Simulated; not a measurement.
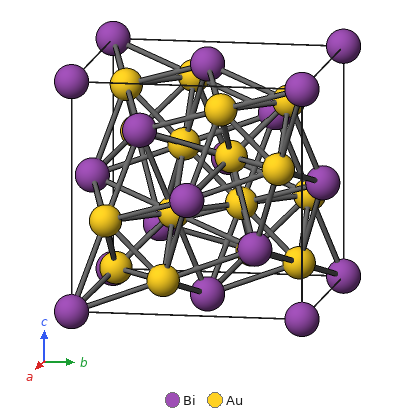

Drawn in the ball-and-stick manner and seen slightly off an axis. The wireframe shows the conventional unit cell.

The composition is BiAu2.

**Which prototype does it follow?**

Cubic Laves phase (C15, MgCu₂ type).

**How many neighbours does Au have, and of what kind?**

Each Au has six Bi and six Au.

**Does the bonding give isolated units, chains, sheets or a framework?**

The bonds build a three-dimensional framework.

The structure was taken from a structure as deposited in the Crystallography Open Database. The cell was then set to another volume. It went into a calculation with the program.

Time and hardware: the PBE single point behind this (6 atoms in its input) took 1.6 s on 4 threads of Arm Neoverse V2, with a peak memory of 0.54 GiB. The host was shared with other jobs. The program was a development build.
